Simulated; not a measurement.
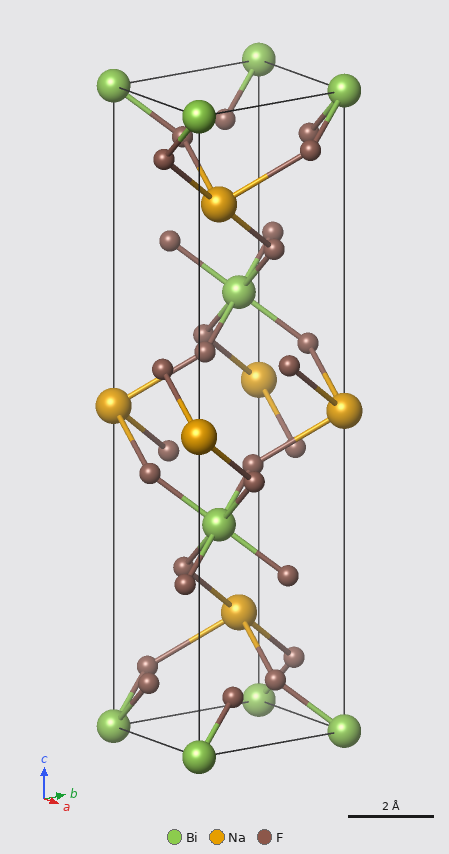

Ball-and-stick drawing of the structure, looking slightly off an axis. One conventional unit cell is framed, with atoms on its boundary repeated. Cell: a = 5.50 Å, b = 5.50 Å, c = 15.26 Å, α = 90.00°, β = 90.00°, γ = 120.00°.

This is a structure as deposited in the Crystallography Open Database, scaled to 101.9 % of the listed volume, not relaxed. A calculation with the program used it as input.

Q: Describe the arrangement of the atoms.

A: The solid is NaBiF$_{6}$. The atoms follow space group R-3 (No. 148); the Bravais lattice is rhombohedral (trigonal R). One cell contains 3 Na, 3 Bi, 18 F, 24 atoms in all. About every Bi there are six F in an octahedral arrangement at about 2.0 Å. The neighbours of Na are six F in a distorted octahedral arrangement at about 2.5 Å. The neighbours of F is one Bi and one Na in a bent arrangement (about 2.0 Å to Bi, 2.5 Å to Na). With all bonds counted the structure is a three-dimensional framework. Leaving out the bonds to Na, what remains is separate BiF6 groups.

Computed with an electronic-structure code, DFT, PAW plane waves, PBE. Settings: plane waves up to 420 eV, k-points about 0.26 Å⁻¹ apart, Fermi-Dirac smearing of 0.032 eV, no spin polarisation.

Q: Classify it as metallic or gapped, with the value.

A: A semiconductor at this level, with a gap of 2.86 eV on the k-mesh.

Q: State the Bader charges by element.

A: Na +0.93 e; Bi +2.83 e; F -0.63 e.

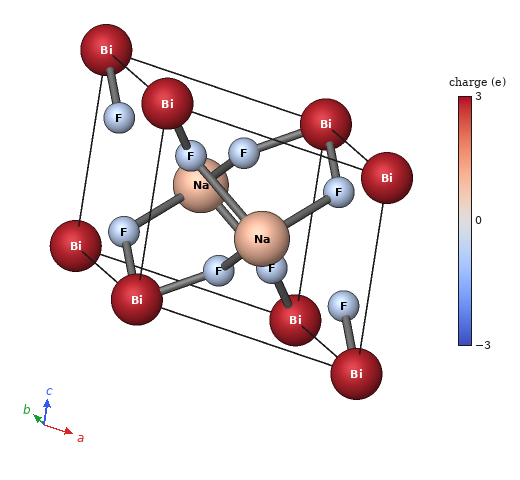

The atoms coloured by those charges. The run's cell of 8 atoms is drawn, so axes and origin can differ from the first picture.

Q: Does this geometry sit at a stationary point of the energy?

A: No. The largest force is 0.31 eV/Å, on F. The pressure is -0.2 GPa, so the cell would contract.

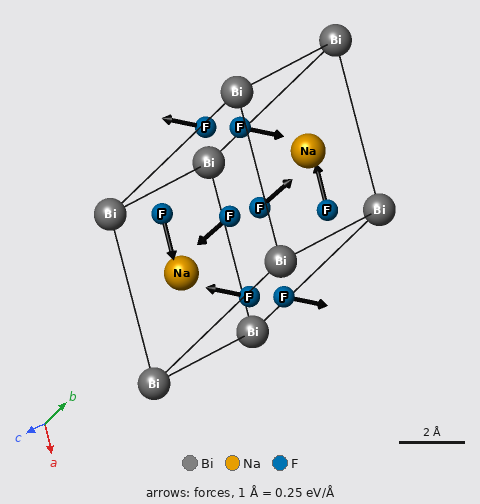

The forces as arrows. The run's cell of 8 atoms is drawn, so axes and origin can differ from the first picture.

The run behind this (8 atoms in its input) took 71 s of wall time on one thread (processor not recorded). The program was a development build.
